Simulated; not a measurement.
**LiIn6P6 (charge +1): nudged elastic band (part 1 of 3)**

- system: LiIn6P6 (defect cell, 13 atoms in the cell, total charge +1)
- method: DFT PBEsol, scalar-relativistic, plane waves, PAW, no spin polarisation

The structure derives from a Materials Project entry. It belongs to a series of runs on one base structure; here: climbing-image band for the jump of Li by 3.41 A. Figures and captions count atoms from 1; the log counts them from 0 in places.

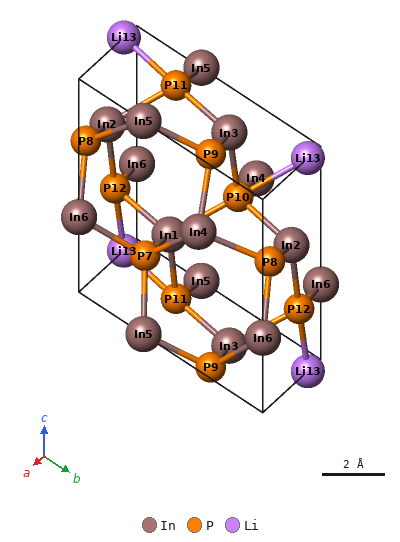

*The structure as given in the input (ball-and-stick view of the cell of the calculation, seen slightly off an axis; atoms are numbered from 1 in the order of the input).*

Near neighbours in the crystal (not all of them lie inside the picture): In has 4 P at 2.49 to 2.57 Å; P has 4 In at 2.49 to 2.55 Å; P has 4 In at 2.55 to 2.57 Å and 1 Li at 2.59 Å; Li has 3 P at 2.59 Å.

### The input
```yaml
crystal:
  lattice:
    - [0.0, 0.0, 6.8109863045]
    - [0.0, 7.1857340302, 0.0]
    - [-6.223028215, -3.5928670151, 0.0]
  atoms:
    - { symbol: In, position: [0.5054056855, 0.3371561355, 0.3371769168] }
    - { symbol: In, position: [0.5054159571, 0.9999754739, 0.6628128306] }
    - { symbol: In, position: [0.505450208, 0.6627806089, 0.9999963931] }
    - { symbol: In, position: [-0.0044903828, 0.6495964957, 0.6495630149] }
    - { symbol: In, position: [-0.0045027012, 0.3504501668, 1.0000073371] }
    - { symbol: In, position: [-0.0044937737, 1.0000406135, 0.3504422093] }
    - { symbol: P, position: [0.8766320977, 0.3218312722, 0.3218103415] }
    - { symbol: P, position: [0.8766441516, 1.0000245261, 0.6781986281] }
    - { symbol: P, position: [0.8766829684, 0.6782329072, 1.0000036069] }
    - { symbol: P, position: [0.3729210103, 0.6689591194, 0.6689943166] }
    - { symbol: P, position: [0.3728962407, 0.3310013332, 0.9999914301] }
    - { symbol: P, position: [0.372917294, 0.9999564377, 0.3310021462] }
    - { symbol: Li, position: [0.2212312927, 2.08104e-05, 7.2749e-06] }
total_charge: 1
basis:
  ecutwfc: 420
  xc_grid: 2
kpoints:
  mp_grid: { grid: [2, 2, 2], shift: [0.0, 0.0, 0.0] }
hamiltonian:
  xc: pbesol
scf:
  occupations: { method: gaussian, width: 0.02 }
output:
  forces: true
neb:
  images: 3
  f_tol: 0.05
  max_iterations: 70
  order_check: false
  final_atoms:
    - { symbol: In, position: [0.4954972988, 0.3504428298, 0.3504501668] }
    - { symbol: In, position: [0.4955096172, 1.0000334808, 0.6495964957] }
    - { symbol: In, position: [0.4955062263, 0.6495984042, 1.0000406135] }
    - { symbol: In, position: [0.005450208, 0.6627842158, 0.6627806089] }
    - { symbol: In, position: [0.0054159571, 0.3371626434, 0.9999754739] }
    - { symbol: In, position: [0.0054056855, 0.9999792187, 0.3371561355] }
    - { symbol: P, position: [0.8728962407, 0.3310099031, 0.3310013332] }
    - { symbol: P, position: [0.8729210103, 0.9999648028, 0.6689591194] }
    - { symbol: P, position: [0.872917294, 0.6689542916, 0.9999564377] }
    - { symbol: P, position: [0.3766829684, 0.6782293003, 0.6782329072] }
    - { symbol: P, position: [0.3766441516, 0.3218258979, 1.0000245261] }
    - { symbol: P, position: [0.3766320977, 1.0000209306, 0.3218312722] }
    - { symbol: Li, position: [-0.2787687073, 1.35356e-05, 2.08104e-05] }
```

Launched with:
```bash
dft run input.yaml --threads 4 --pin off --max-ram 10240MiB --backend cpu --events-out ev --progress --plain --runs-dir out
```

### What the program printed
```
Warning: neb: disabling space-group detection — the band's intermediate images generally break the endpoint symmetry, so no spatial operation reduces the k-mesh or symmetrises the density, except that a semilocal band can use its path's symmetry ahead of convergence; time reversal is kept, so that k and −k are solved as one point where they differ and the mesh holds both, and exact exchange and, on two spinor components, a DFT+U term hold to it where the run has them: on two components no moment then forms, and a state that bears one, which a typed moment (crystal.atoms[].spin; refused beside efield: under a hybrid functional) reaches, can lie lower, under hf by electronvolts; crystal.symmetry.detect: false (a key that needs symmetry detection or time reversal refuses this as the deck is read) with time_reversal: false beside it drops time reversal too
Engine: dft, x86_64-unknown-linux-gnu
Pseudopotentials: kind: paw
Pseudopotential: In, paw, valence charge 13, recommended cutoff 420 eV (normal), In.paw
Pseudopotential: P, paw, valence charge 5, recommended cutoff 420 eV (normal), P.paw
Pseudopotential: Li, paw, valence charge 3, recommended cutoff 420 eV (normal), Li.paw
Functional definition: PBEsol
  exchange = pbesol_x
  correlation = pbesol_c
parallel-image band execution: 3 concurrent image workers
NEB image 0
Crystal: 13 atoms, lattice volume = 304.567 Å³
Basis set: ecut = 420 eV, 5963 PW (Γ), exchange–correlation on 96×100×100 points (8 copies of the dense FFT grid, shifted against one another)
Bands: 68, of which v1, the nominal top of the filled ones, is band 55 counted from 1 (54 counted from 0)
Symmetry: 1 space group operations
k-points: 8
Non-local potential: In, projectors of the file, l = 0: 2, l = 1: 2, l = 2: 2, l = 3: 2
Non-local potential: P, projectors of the file, l = 0: 2, l = 1: 2, l = 2: 2
Non-local potential: Li, projectors of the file, l = 0: 3, l = 1: 2, l = 2: 1
PAW form: soft (Blöchl's): semilocal exchange-correlation on the pseudo side does not see the compensation charge
PAW frozen core: In, regenerated for the run's functional, and the local potential with it (the file was generated under x = pbe(κ = 0.804, μ = 0.2195149727645171), c = pbe(β = 0.06672455060314922))
PAW frozen core: P, regenerated for the run's functional, and the local potential with it (the file was generated under x = pbe(κ = 0.804, μ = 0.2195149727645171), c = pbe(β = 0.06672455060314922))
PAW one-centre angular grid: In, 590 points (default); XC on 64 Gauss nodes
PAW one-centre angular grid: P, 110 points (default); XC on 64 Gauss nodes
PAW one-centre angular grid: Li, 110 points (default); XC on 64 Gauss nodes
Initial density: superposition of atomic densities (neutral atoms scaled as one to the charged cell's electrons: chi_scale 0, normalization atom), corrected by the library's trained network
Initial wavefunctions: pseudopotential atomic-orbital guess
Functional: x = pbesol(κ = 0.804, μ = 0.12345679012345678), c = pbesol(β = 0.046)
SCF iter   1: F=—  HF=-37806.766914 eV  |F-HF|=—  |Δ(HF+E_count)|=         —  Δρ=1.62e-2  dr2=1.12e0  ethr=1.77e-3  ⟨swp⟩=8.4  Hψ=2674  notcnv=0  defer=2
preconditioner: auto → Resta (q_TF=auto, 2.302 Å⁻¹)  ε∞=3.6  [insulator: Δε(μ)=0.563 eV  Ē_g=13.594 eV  σ=0.020 eV  W_gap=1.00  n_scr=70 (ndim 8)  ℏωp=22.1 eV  f_vac=0.022  D(μ)=0.00/eV (n_scr^D=0)  ε∞_Penn≈3.6]
SCF iter   2: F=—  HF=-37806.342468 eV  |F-HF|=—  |Δ(HF+E_count)|=   4.24e-1  Δρ=3.90e-3  dr2=8.32e-2  ethr=1.02e-3  ⟨swp⟩=3.0  Hψ=1069  notcnv=0  defer=52
SCF iter   3: F=—  HF=-37806.306627 eV  |F-HF|=—  |Δ(HF+E_count)|=   3.58e-2  Δρ=1.18e-3  dr2=5.38e-3  ethr=7.56e-5  ⟨swp⟩=3.0  Hψ=1022  notcnv=0  defer=52
SCF iter   4: F=—  HF=-37806.303592 eV  |F-HF|=—  |Δ(HF+E_count)|=   3.04e-3  Δρ=1.84e-4  dr2=1.55e-4  ethr=4.89e-6  ⟨swp⟩=2.0  Hψ=931  notcnv=0  defer=52
SCF iter   5: F=—  HF=-37806.303580 eV  |F-HF|=—  |Δ(HF+E_count)|=   1.21e-5  Δρ=6.38e-5  dr2=2.60e-5  ethr=1.41e-7  ⟨swp⟩=2.6  Hψ=957  notcnv=0  defer=52
SCF iter   6: F=—  HF=-37806.303594 eV  |F-HF|=—  |Δ(HF+E_count)|=   1.38e-5  Δρ=1.86e-5  dr2=1.65e-6  ethr=2.37e-8  ⟨swp⟩=3.1  Hψ=1034  notcnv=0  defer=52
SCF iter   7: F=—  HF=-37806.303596 eV  |F-HF|=—  |Δ(HF+E_count)|=   1.91e-6  Δρ=6.59e-6  dr2=2.28e-7  ethr=1.50e-9  ⟨swp⟩=3.0  Hψ=986  notcnv=0  defer=52
SCF iter   8: F=-37806.303596 eV  HF=-37806.303596 eV  |F-HF|=5.15e-9  |Δ(HF+E_count)|=   1.48e-7  Δρ=1.92e-6  dr2=2.42e-8  ethr=9.09e-11  ⟨swp⟩=5.0  Hψ=1756  notcnv=0
SCF 1 converged in 8 iterations: F = -37806.303596 eV  dr2 = 2.42e-8
  greatest PAW one-centre occupation: 1.000 electrons in one spin orbital (limit 2), on the Li atom at site 12 (counted from 0), in its partial waves of l = 0
NSCF: frozen V_eff on 8 k-points
NEB image 4
SCF iter   1: F=—  HF=-37806.766235 eV  |F-HF|=—  |Δ(HF+E_count)|=         —  Δρ=1.62e-2  dr2=1.13e0  ethr=1.77e-3  ⟨swp⟩=8.4  Hψ=2676  notcnv=0  defer=4
SCF iter   2: F=—  HF=-37806.342252 eV  |F-HF|=—  |Δ(HF+E_count)|=   4.24e-1  Δρ=3.90e-3  dr2=8.31e-2  ethr=1.02e-3  ⟨swp⟩=2.9  Hψ=1055  notcnv=0  defer=52
SCF iter   3: F=—  HF=-37806.306613 eV  |F-HF|=—  |Δ(HF+E_count)|=   3.56e-2  Δρ=1.18e-3  dr2=5.36e-3  ethr=7.56e-5  ⟨swp⟩=3.0  Hψ=1022  notcnv=0  defer=52
SCF iter   4: F=—  HF=-37806.303600 eV  |F-HF|=—  |Δ(HF+E_count)|=   3.01e-3  Δρ=1.88e-4  dr2=1.68e-4  ethr=4.87e-6  ⟨swp⟩=2.0  Hψ=931  notcnv=0  defer=52
SCF iter   5: F=—  HF=-37806.303584 eV  |F-HF|=—  |Δ(HF+E_count)|=   1.58e-5  Δρ=6.49e-5  dr2=2.60e-5  ethr=1.52e-7  ⟨swp⟩=2.6  Hψ=966  notcnv=0  defer=52
SCF iter   6: F=—  HF=-37806.303594 eV  |F-HF|=—  |Δ(HF+E_count)|=   9.73e-6  Δρ=1.89e-5  dr2=1.60e-6  ethr=2.36e-8  ⟨swp⟩=3.1  Hψ=1019  notcnv=0  defer=52
SCF iter   7: F=—  HF=-37806.303596 eV  |F-HF|=—  |Δ(HF+E_count)|=   1.92e-6  Δρ=6.51e-6  dr2=2.16e-7  ethr=1.45e-9  ⟨swp⟩=3.1  Hψ=988  notcnv=0  defer=52
SCF iter   8: F=-37806.303596 eV  HF=-37806.303596 eV  |F-HF|=4.84e-9  |Δ(HF+E_count)|=   1.56e-7  Δρ=1.94e-6  dr2=2.53e-8  ethr=9.09e-11  ⟨swp⟩=5.0  Hψ=1757  notcnv=0
SCF 2 converged in 8 iterations: F = -37806.303596 eV  dr2 = 2.53e-8
NSCF: frozen V_eff on 8 k-points
NEB end point (image 0): max|allowed force component| = 5.422e-3 eV/Å (the criterion of neb.relax_end_points is 1.000e-2)
NEB end point (image 4): max|allowed force component| = 5.576e-3 eV/Å (the criterion of neb.relax_end_points is 1.000e-2)
NEB image 1
SCF iter   1: F=—  HF=-37806.398674 eV  |F-HF|=—  |Δ(HF+E_count)|=         —  Δρ=1.61e-2  dr2=1.11e0  ethr=1.77e-3  ⟨swp⟩=8.4  Hψ=2672  notcnv=0  defer=2
preconditioner: auto → Resta (q_TF=auto, 2.302 Å⁻¹)  ε∞=3.6  [insulator: Δε(μ)=0.532 eV  Ē_g=13.604 eV  σ=0.020 eV  W_gap=1.00  n_scr=70 (ndim 8)  ℏωp=22.1 eV  f_vac=0.022  D(μ)=0.00/eV (n_scr^D=0)  ε∞_Penn≈3.6]
SCF iter   2: F=—  HF=-37805.980339 eV  |F-HF|=—  |Δ(HF+E_count)|=   4.18e-1  Δρ=3.87e-3  dr2=8.14e-2  ethr=1.01e-3  ⟨swp⟩=2.9  Hψ=1097  notcnv=0  defer=49
SCF iter   3: F=—  HF=-37805.945082 eV  |F-HF|=—  |Δ(HF+E_count)|=   3.53e-2  Δρ=1.18e-3  dr2=5.47e-3  ethr=7.40e-5  ⟨swp⟩=3.0  Hψ=1082  notcnv=0  defer=49
SCF iter   4: F=—  HF=-37805.942105 eV  |F-HF|=—  |Δ(HF+E_count)|=   2.98e-3  Δρ=1.88e-4  dr2=1.71e-4  ethr=4.97e-6  ⟨swp⟩=2.2  Hψ=936  notcnv=0  defer=49
SCF iter   5: F=—  HF=-37805.942096 eV  |F-HF|=—  |Δ(HF+E_count)|=   9.53e-6  Δρ=6.82e-5  dr2=2.71e-5  ethr=1.55e-7  ⟨swp⟩=2.6  Hψ=989  notcnv=0  defer=49
SCF iter   6: F=—  HF=-37805.942125 eV  |F-HF|=—  |Δ(HF+E_count)|=   2.95e-5  Δρ=1.92e-5  dr2=1.57e-6  ethr=2.46e-8  ⟨swp⟩=3.2  Hψ=1039  notcnv=0  defer=49
SCF iter   7: F=—  HF=-37805.942127 eV  |F-HF|=—  |Δ(HF+E_count)|=   2.00e-6  Δρ=6.14e-6  dr2=1.76e-7  ethr=1.43e-9  ⟨swp⟩=2.0  Hψ=883  notcnv=0  defer=49
SCF iter   8: F=-37805.942127 eV  HF=-37805.942127 eV  |F-HF|=1.50e-9  |Δ(HF+E_count)|=   1.68e-7  Δρ=1.90e-6  dr2=2.31e-8  ethr=9.09e-11  ⟨swp⟩=5.0  Hψ=1757  notcnv=0
SCF 3 converged in 8 iterations: F = -37805.942127 eV  dr2 = 2.31e-8
NEB image 2
SCF iter   1: F=—  HF=-37805.964320 eV  |F-HF|=—  |Δ(HF+E_count)|=         —  Δρ=1.61e-2  dr2=1.10e0  ethr=1.77e-3  ⟨swp⟩=8.2  Hψ=2442  notcnv=0  defer=4
preconditioner: auto → Resta (q_TF=auto, 2.302 Å⁻¹)  ε∞=3.6  [insulator: Δε(μ)=0.513 eV  Ē_g=13.593 eV  σ=0.020 eV  W_gap=1.00  n_scr=70 (ndim 8)  ℏωp=22.1 eV  f_vac=0.022  D(μ)=0.00/eV (n_scr^D=0)  ε∞_Penn≈3.6]
SCF iter   2: F=—  HF=-37805.552705 eV  |F-HF|=—  |Δ(HF+E_count)|=   4.12e-1  Δρ=3.90e-3  dr2=8.28e-2  ethr=9.96e-4  ⟨swp⟩=3.0  Hψ=1378  notcnv=0  defer=52
SCF iter   3: F=—  HF=-37805.517724 eV  |F-HF|=—  |Δ(HF+E_count)|=   3.50e-2  Δρ=1.17e-3  dr2=5.52e-3  ethr=7.53e-5  ⟨swp⟩=3.0  Hψ=1004  notcnv=0  defer=52
SCF iter   4: F=—  HF=-37805.514848 eV  |F-HF|=—  |Δ(HF+E_count)|=   2.88e-3  Δρ=1.78e-4  dr2=1.54e-4  ethr=5.02e-6  ⟨swp⟩=2.2  Hψ=1012  notcnv=0  defer=52
SCF iter   5: F=—  HF=-37805.514853 eV  |F-HF|=—  |Δ(HF+E_count)|=   5.04e-6  Δρ=6.63e-5  dr2=2.60e-5  ethr=1.40e-7  ⟨swp⟩=2.1  Hψ=917  notcnv=0  defer=52
SCF iter   6: F=—  HF=-37805.514859 eV  |F-HF|=—  |Δ(HF+E_count)|=   6.43e-6  Δρ=1.84e-5  dr2=1.77e-6  ethr=2.36e-8  ⟨swp⟩=2.0  Hψ=948  notcnv=0  defer=52
SCF iter   7: F=—  HF=-37805.514861 eV  |F-HF|=—  |Δ(HF+E_count)|=   1.95e-6  Δρ=6.29e-6  dr2=2.23e-7  ethr=1.61e-9  ⟨swp⟩=3.2  Hψ=1118  notcnv=0  defer=52
SCF iter   8: F=-37805.514861 eV  HF=-37805.514861 eV  |F-HF|=1.66e-9  |Δ(HF+E_count)|=   1.06e-7  Δρ=1.77e-6  dr2=1.72e-8  ethr=9.09e-11  ⟨swp⟩=5.0  Hψ=1752  notcnv=0
SCF 4 converged in 8 iterations: F = -37805.514861 eV  dr2 = 1.72e-8
NEB image 3
SCF iter   1: F=—  HF=-37806.371735 eV  |F-HF|=—  |Δ(HF+E_count)|=         —  Δρ=1.61e-2  dr2=1.10e0  ethr=1.77e-3  ⟨swp⟩=8.4  Hψ=2596  notcnv=0  defer=6
preconditioner: auto → Resta (q_TF=auto, 2.302 Å⁻¹)  ε∞=3.6  [insulator: Δε(μ)=0.555 eV  Ē_g=13.596 eV  σ=0.020 eV  W_gap=1.00  n_scr=70 (ndim 8)  ℏωp=22.1 eV  f_vac=0.021  D(μ)=0.00/eV (n_scr^D=0)  ε∞_Penn≈3.6]
SCF iter   2: F=—  HF=-37805.955781 eV  |F-HF|=—  |Δ(HF+E_count)|=   4.16e-1  Δρ=3.88e-3  dr2=8.19e-2  ethr=1.00e-3  ⟨swp⟩=2.9  Hψ=1162  notcnv=0  defer=50
SCF iter   3: F=—  HF=-37805.920749 eV  |F-HF|=—  |Δ(HF+E_count)|=   3.50e-2  Δρ=1.19e-3  dr2=5.64e-3  ethr=7.45e-5  ⟨swp⟩=3.0  Hψ=1079  notcnv=0  defer=50
SCF iter   4: F=—  HF=-37805.917731 eV  |F-HF|=—  |Δ(HF+E_count)|=   3.02e-3  Δρ=1.92e-4  dr2=1.63e-4  ethr=5.13e-6  ⟨swp⟩=2.0  Hψ=927  notcnv=0  defer=50
SCF iter   5: F=—  HF=-37805.917730 eV  |F-HF|=—  |Δ(HF+E_count)|=   5.52e-7  Δρ=6.67e-5  dr2=2.82e-5  ethr=1.48e-7  ⟨swp⟩=2.6  Hψ=945  notcnv=0  defer=50
SCF iter   6: F=—  HF=-37805.917746 eV  |F-HF|=—  |Δ(HF+E_count)|=   1.56e-5  Δρ=1.97e-5  dr2=1.76e-6  ethr=2.57e-8  ⟨swp⟩=2.9  Hψ=1058  notcnv=0  defer=50
SCF iter   7: F=—  HF=-37805.917748 eV  |F-HF|=—  |Δ(HF+E_count)|=   2.02e-6  Δρ=6.71e-6  dr2=2.43e-7  ethr=1.60e-9  ⟨swp⟩=3.0  Hψ=1032  notcnv=0  defer=50
SCF iter   8: F=-37805.917748 eV  HF=-37805.917748 eV  |F-HF|=8.30e-9  |Δ(HF+E_count)|=   1.25e-7  Δρ=1.77e-6  dr2=1.88e-8  ethr=9.09e-11  ⟨swp⟩=5.0  Hψ=1755  notcnv=0
SCF 5 converged in 8 iterations: F = -37805.917748 eV  dr2 = 1.88e-8
NEB iter   1: max|band force component| = 1.134e0 eV/Å  barrier→ = 0.7887 eV  barrier← = 0.7887 eV  Δτ_max = 0.1521 Å  (40 SCF iters)
NEB image 1
Initial density: handed on by an earlier stage of this run
Initial wavefunctions: those handed on with the density
iter 1 solved again at ethr=1.19e-4 eV; its pass at ethr=3.10e-3 eV (dr2=1.31e-1 eV) is discarded
```

Run time: a run of the PBEsol path search behind this (13 atoms in its input) took 35 s (wall time) on 4 threads of Intel Xeon at 2.6 GHz (Ice Lake), with a peak memory of 1.2 GiB. The host was shared, so the time is rough. The program was a development build.
